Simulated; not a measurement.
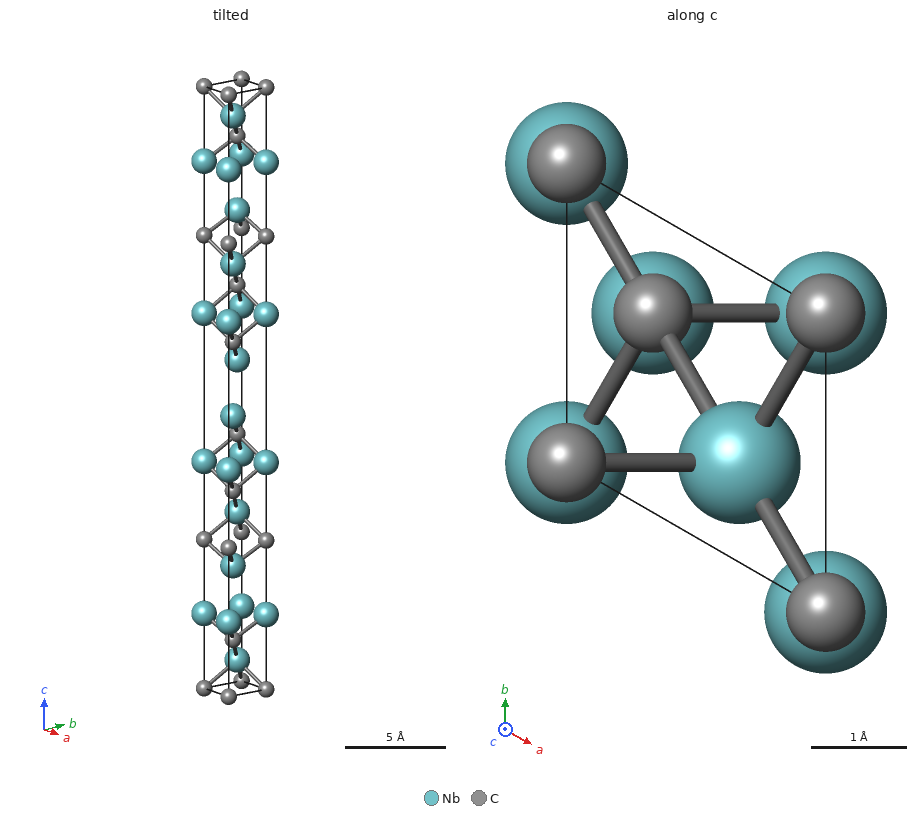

The figure gives a ball-and-stick picture of the atoms, viewed slightly off an axis and along the c axis. Atoms at the boundary of the conventional unit cell (the box) are drawn once for each face, edge or corner they touch.

Nb4C3, space group R-3m (No. 166), a = 3.149 Å, b = 3.149 Å, c = 30.688 Å, α = 90.00°, β = 90.00°, γ = 120.00°. The model was built from a structure listed in the Materials Project. Earlier steps of the study may have refined or changed the cell and positions. The program was used for an electronic-structure calculation on it.

This one geometry was computed with an electronic-structure code (DFT, plane waves, PAW) at three levels of theory: LDA, r2SCAN and PBE.

Which level gives the highest pressure at this volume, and what does that say about its equilibrium volume?

Answer. Highest: PBE (0.0 GPa), which points to the largest equilibrium volume. Lowest, with the smallest volume: LDA (-11.1 GPa). Levels within 0.5 GPa of each other can't be told apart.

How does the band gap change with the level of theory?

Answer. All levels give a metal.

Collect the results in a table.

Answer.
| level | cutoff (eV) | k-mesh of the run's cell | gap (eV) | pressure (GPa) |
| --- | --- | --- | --- | --- |
| LDA | 420 | 12×12×12 | metal | -11.1 |
| r2SCAN | 500 | 12×12×12 | metal | -0.7 |
| PBE | 420 | 12×12×12 | metal | 0.0 |

Gaps are taken on the k-mesh or band path of each run.

Wall-clock times with 7 atoms in the input: LDA single point, 2.3 min; PBE single point, 3.2 min; r2SCAN single point, 4.4 min. They ran on one thread of AMD EPYC 7R43 (Zen 3). Launch command: `dft run input.yaml --threads 1 --pin off --max-ram 2560MiB --backend cpu --events-out ev --progress --plain --runs-dir out`. Each time covers all that its run computed. The hosts were shared, and the program was a development build.
